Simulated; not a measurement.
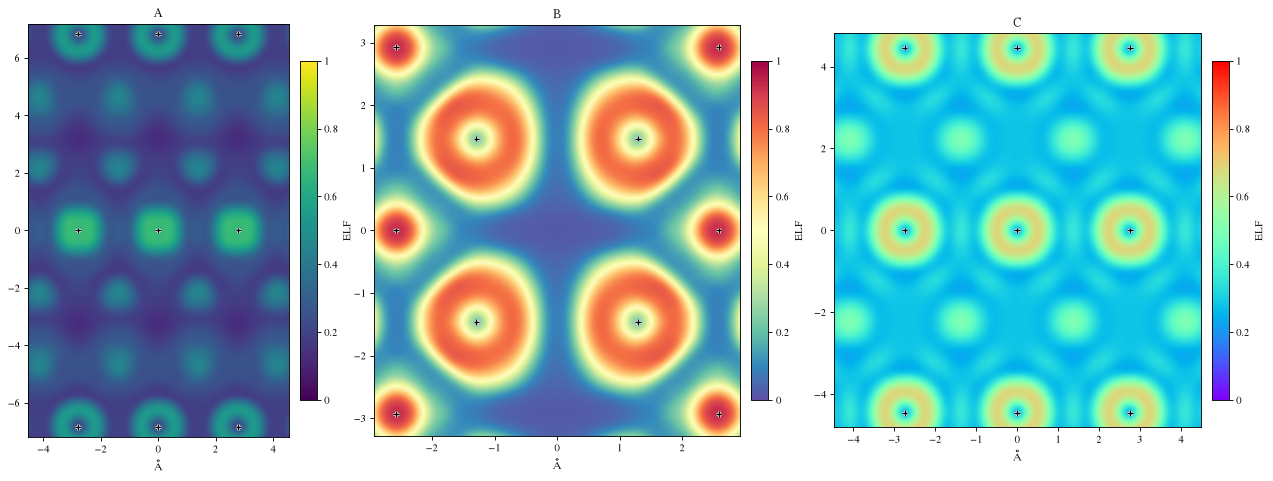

The electron localisation function of 3 systems, each on a plane through atoms (crosses mark nuclei in the plane).

Computed with Kohn-Sham DFT of a periodic cell, PBE, built-in PAW.

System 1: CuO, the (110) plane of the conventional cell. Space group Cccm; a structure from a database of computed crystals, not necessarily the ambient phase.

```
Cu O
1.0
     3.98194    0.00000    0.00000
     0.00000    4.30710    0.00000
     0.00000    0.00000    5.15593
Cu O
4 4
Direct
  0.25000 0.75000 0.50000
  0.75000 0.25000 0.50000
  0.25000 0.25000 0.00000
  0.75000 0.75000 0.00000
  0.00000 0.50000 0.75000
  0.50000 0.00000 0.75000
  0.00000 0.50000 0.25000
  0.50000 0.00000 0.25000
```

System 2: PdPt, the (010) plane of the conventional cell. Space group R-3m; a structure from a database of computed crystals, not necessarily the ambient phase.

System 3: Ir, the (010) plane of the conventional cell. Space group P6₃/mmc; a structure from a database of computed crystals, not necessarily the ambient phase.

**Match each panel to its system.**

Panel A is system 2, PdPt: the plane holds Pt and Pd. Pt–Pt (2.79 Å): the ELF is about 0.30 at the midpoint; no shared electron pair shows on this line. Panel B is system 1, CuO: the plane holds Cu and O. Cu–O (1.95 Å): the ELF peaks at about 0.85 in the valence shell of O, 0.6 Å from its nucleus, and is about 0.20 at the midpoint; no localised pair shows between them. Panel C is system 3, Ir: the plane holds Ir. Ir–Ir (2.75 Å): the ELF is about 0.35 at the midpoint: no shared electron pair shows on this line.

Timing: 3 timed runs behind this (inputs of 2 to 4 atoms) needed 0.98 to 20 s of wall time each, on 2 threads of Arm Neoverse V1 or Arm Neoverse V2. For example: PBE single point, 0.98 s; PBE cell relaxation, 20 s. Launch command: `dft run input.yaml --threads 2 --pin off --max-ram 5632MiB --backend cpu --events-out ev --progress --plain --runs-dir out`. The times give a sense of scale, and aren't a controlled comparison. The hosts were shared, and the program was a development build.
